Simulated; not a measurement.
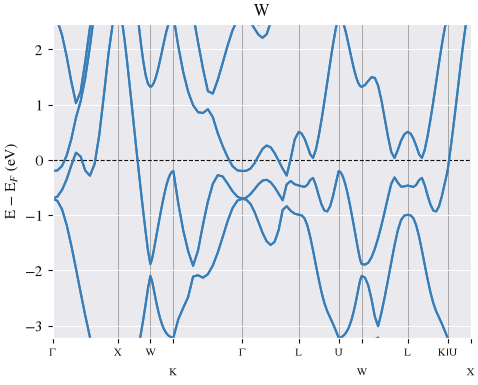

Band structure. Energies are counted from the Fermi level.

What lattice type does the k path imply?

A face-centred cubic lattice: the path Γ–X–W–K–Γ–L–U–W–L–K|U–X runs through the special points of its Brillouin zone.

Calculation on fcc W, space group Fm-3m, 1 atom in the primitive cell; cubic a = 4.060 Å.

PBE, built-in PAW, spin-orbit coupling, no magnetisation, 8×8×8 k mesh, 420 eV cutoff, Fermi-Dirac smearing of 0.05 eV.

Is there a gap at the Fermi level?

A metal: bands cross the Fermi level along this path.

Which levels at L lie nearest to the Fermi level?

At L the nearest levels lie 0.46 eV below and 0.51 eV above the Fermi level.

The k mesh is thin for a metal, so its Fermi level is uncertain. The cell is at −4 GPa in this functional. This isn't the form of W at room conditions, which is bcc. Bands are joined in order of energy, so crossings between the computed points show as kinks or gaps.

The PBE band structure with spin-orbit coupling behind this took 3.2 s (wall time) on 2 threads of Arm Neoverse V2, with a peak memory of 0.33 GiB. The host was shared, so the time is rough. The program was a development build.
